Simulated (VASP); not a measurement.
**ErSb: 7 runs along one coordinate**

System: ErSb (Fm-3m, 2 atoms in the cell).
Method: Kohn-Sham DFT of a periodic cell, PBE, VASP PAW PBE potentials, recommended, spin-polarised (VASP 6.6.1).

The 7 runs differ only in the geometry, by an even scaling of the cell at fixed fractional positions. The structure derives from an entry of the Crystallography Open Database.

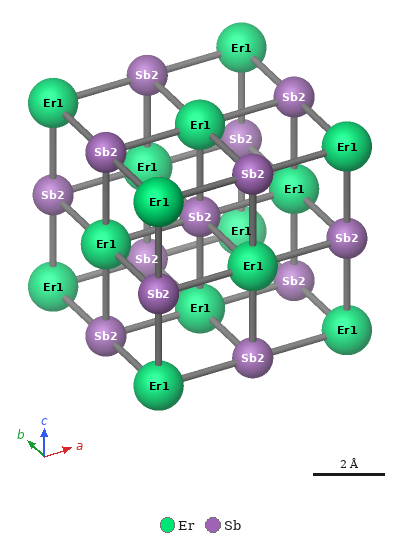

Figure 1. The structure of run 4 (ball-and-stick view of the cell 4 times as large as that of the calculation, set on its symmetry axes, seen at an oblique angle; atoms are numbered from 1 in the order of the input).

**INCAR of run 4**
```
PREC = Accurate ; ENCUT = 520
EDIFF = 1E-7 ; ISMEAR = -1
SIGMA = 0.05 ; LREAL = F
LASPH = T ; NELM = 100
ALGO = Normal ; ISIF = 2
LWAVE = F ; LCHARG = F
ISPIN = 2 ; MAGMOM = 3 0
LORBIT = 11 ; LMAXMIX = 6
GGA = PE ; NBANDS = 24
```

**KPOINTS of run 4**
```
Automatic mesh
0
Gamma
  8 8 8
```

**POSCAR of run 4**
```
ErSb
1.0
    0.0000000000      3.0530000000      3.0530000000
    3.0530000000      0.0000000000      3.0530000000
    3.0530000000      3.0530000000      0.0000000000
Er Sb
1 1
Direct
    0.0000000000      0.0000000000      0.0000000000
    0.5000000000      0.5000000000      0.5000000000
```

Command:
```bash
cat potpaw_PBE.64/Er/POTCAR potpaw_PBE.64/Sb/POTCAR > POTCAR
mpirun -np 1 vasp_std > vasp.out
```

Run 2 has the same physical settings and fractional positions; its lattice vectors (Å) are:
```
   0.000000    3.011738    3.011738
   3.011738    0.000000    3.011738
   3.011738    3.011738    0.000000
```

**Results, with one run withheld**

```csv
run,volume per atom (Å³),"free energy per atom, from the lowest run given (meV)",pressure (GPa)
1,26.749,84.30,8.03
2,27.318,?,?
3,27.887,37.90,4.84
4,28.456,22.20,3.74
5,29.026,10.93,2.61
6,29.595,3.64,1.48
7,30.164,0.00,0.51
```

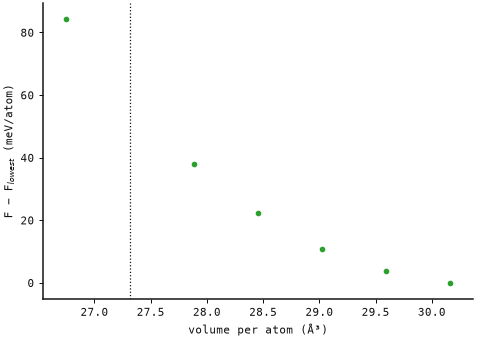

Figure 2. Free energy per atom of the runs given; the dotted line marks run 2.

Fit the runs given and predict run 2.

A cubic polynomial in V^(−2/3) (the Birch–Murnaghan form), fitted to the 6 runs given, misses them by at most 0.01 meV per atom. With x = V^(−2/3) − 0.10690 Å⁻², it reads F = 18.722 + 8626.2 x + 9.6526e+05 x² + 3.5392e+05 x³ (meV per atom). At run 2 it gives 58.42 meV per atom, and the run itself gives 58.43. The slope of the fit gives a pressure −dF/dV of 6.51 GPa there, and the run prints 6.50 GPa. The fit has no minimum inside this range.

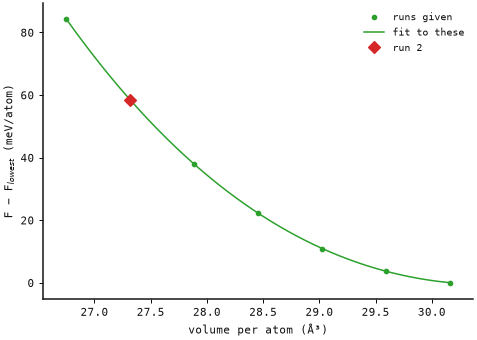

Figure 3. The fit and the withheld run.

**OSZICAR and lines of OUTCAR (run 2)**
```
N       E                     dE             d eps       ncg     rms          rms(c)
DAV:   1     0.165138528081E+03    0.16514E+03   -0.92702E+03  4400   0.590E+03
DAV:   2     0.164562628649E+02   -0.14868E+03   -0.13787E+03  3960   0.656E+02
DAV:   3    -0.721893792001E+01   -0.23675E+02   -0.22955E+02  4096   0.130E+02
DAV:   4    -0.102435917972E+02   -0.30247E+01   -0.29757E+01  4952   0.393E+01
DAV:   5    -0.108474056821E+02   -0.60381E+00   -0.58396E+00  4440   0.153E+01    0.339E+01
DAV:   6    -0.186863005736E+02   -0.78389E+01   -0.14947E+01  3840   0.167E+02    0.811E+01
DAV:   7    -0.107709243808E+02    0.79154E+01   -0.87417E+00  3888   0.606E+01    0.318E+01
[...]
DAV:  17    -0.110838008092E+02   -0.52064E-02   -0.24656E-03  4344   0.232E+00    0.958E-01
DAV:  18    -0.110837218813E+02    0.78928E-04   -0.22656E-03  4880   0.106E+00    0.356E-01
DAV:  19    -0.110837515105E+02   -0.29629E-04   -0.18049E-04  5280   0.162E-01    0.209E-01
DAV:  20    -0.110837635797E+02   -0.12069E-04   -0.61557E-05  5152   0.166E-01    0.184E-01
DAV:  21    -0.110837599787E+02    0.36009E-05   -0.45706E-05  5160   0.125E-01    0.996E-02
DAV:  22    -0.110837578975E+02    0.20813E-05   -0.11404E-05  4432   0.127E-01    0.107E-01
DAV:  23    -0.110837579950E+02   -0.97492E-07   -0.25444E-06  5232   0.330E-02    0.152E-02
DAV:  24    -0.110837581722E+02   -0.17726E-06   -0.76415E-07  3464   0.173E-02    0.610E-03
DAV:  25    -0.110837582090E+02   -0.36779E-07   -0.13195E-07  2680   0.841E-03
   1 F= -.11083758E+02 E0= -.11041825E+02  d E =-.838659E-01  mag=     2.6800
[... from OUTCAR:]
  free energy    TOTEN  =       -11.08375821 eV
  energy without entropy =      -10.99989233  energy(sigma->0) =      -11.04182527
 E-fermi :   4.7393     XC(G=0): -10.3117     alpha+bet :-11.5691
  free  energy   TOTEN  =       -11.0837582090 eV
  energy  without entropy=      -10.9998923306  energy(sigma->0) =      -11.04182527
```

Wall-clock times with 2 atoms in the input: PBE equation of state (6 runs), 2.1 to 3.4 min each; PBE single point, 3 min. They ran on one MPI rank of Intel Xeon Platinum 8488C (Sapphire Rapids). Each time covers all that its run computed. The hosts were shared with other jobs, which can slow a run.
